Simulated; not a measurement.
AlCo

```xyz
2
Lattice="2.8229 0.0000 0.0000 0.0000 2.8229 0.0000 0.0000 0.0000 2.8229" Properties=species:S:1:pos:R:3 pbc="T T T"
Al    1.4114    1.4114    1.4114
Co    0.0000    0.0000    0.0000
```

Space group Pm-3m; a cell that goes back to a database of computed crystals (as listed there, or changed since), not necessarily the ambient phase; computed without spin polarisation.

All numbers below come from DFT PBEsol, scalar-relativistic, plane waves, PAW.

### What will maps of the valence pseudo-density and electron localisation function show?

Al–Co (2.44 Å): ρ at the midpoint is about 0.33 e/Å³; the ELF is about 0.40 at the midpoint.

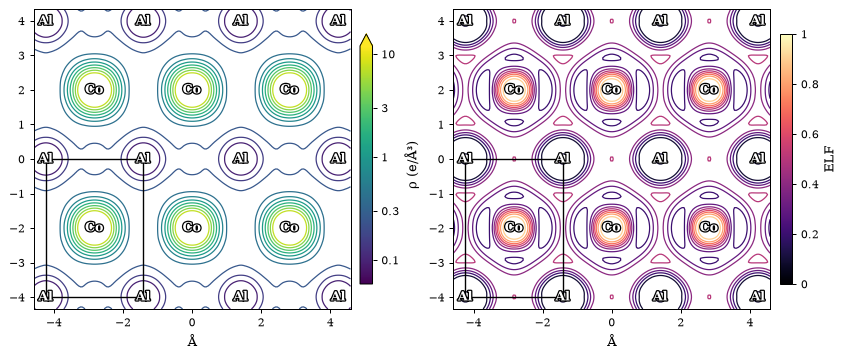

Computed valence pseudo-density and electron localisation function on the (101) plane of the conventional cell, in this order. 

The density is the valence pseudo-density of a PAW calculation; it isn't the true density close to the nuclei.

Cost: the PBEsol cell relaxation behind this (2 atoms in its input) took 2.4 min of wall time on 2 threads of Intel Xeon Platinum 8259CL (Skylake/Cascade Lake), with a peak memory of 0.73 GiB. The host was shared with other jobs. The program was a development build.
